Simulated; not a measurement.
Start from this file.

```xyz
6
Lattice="2.8162 0.0000 0.0000 1.4081 2.4389 0.0000 1.1734 0.4065 13.7966" Properties=species:S:1:pos:R:3 pbc="T T T"
Al    1.2908    0.6097   12.6469
Al    4.1070    2.2357    1.1497
Al    2.6989    1.4227   10.3474
Al    1.2908    0.6097    5.7486
Al    4.1070    2.2357    8.0480
Al    2.6989    1.4227    3.4491
```

### Summarise the structure in words.

The element is aluminium. The atoms follow space group P-1 (No. 2); the Bravais lattice is primitive triclinic. The cell holds six atoms. Al takes three kinds of site: 2i with ten Al at 2.35 to 2.82 Å; 2i with twelve Al in a cuboctahedral arrangement at 2.82 Å; 2i with twelve Al in a cuboctahedral arrangement at 2.82 Å. The bonds build a three-dimensional framework.

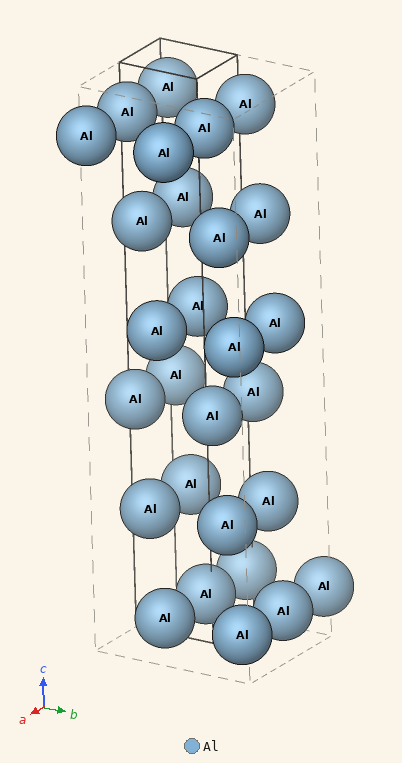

Spheres-only representation of a periodic structure, projected slightly off an axis. One conventional unit cell is drawn solid; the view covers 2×2×1 cells. Colours: aluminium light blue.

Its origin is a structure as deposited in the Crystallography Open Database. The cell was then strained or its atoms displaced on purpose. It went into a calculation with the program.

At this level of theory the run's own cell isn't at rest (force components up to 1.5 eV/Å), so its distances can differ from those at equilibrium, the more so the softer the solid.

Time and hardware: the PBE+D3(BJ) single point behind this (6 atoms in its input) took 28 s on 2 threads of Intel Xeon 6975P-C (Granite Rapids), with a peak memory of 1.8 GiB. Command: `dft run input.yaml --threads 2 --pin off --max-ram 5120MiB --backend cpu --events-out ev --progress --plain --runs-dir out`. The host was shared, so the time is rough. The program was a development build.
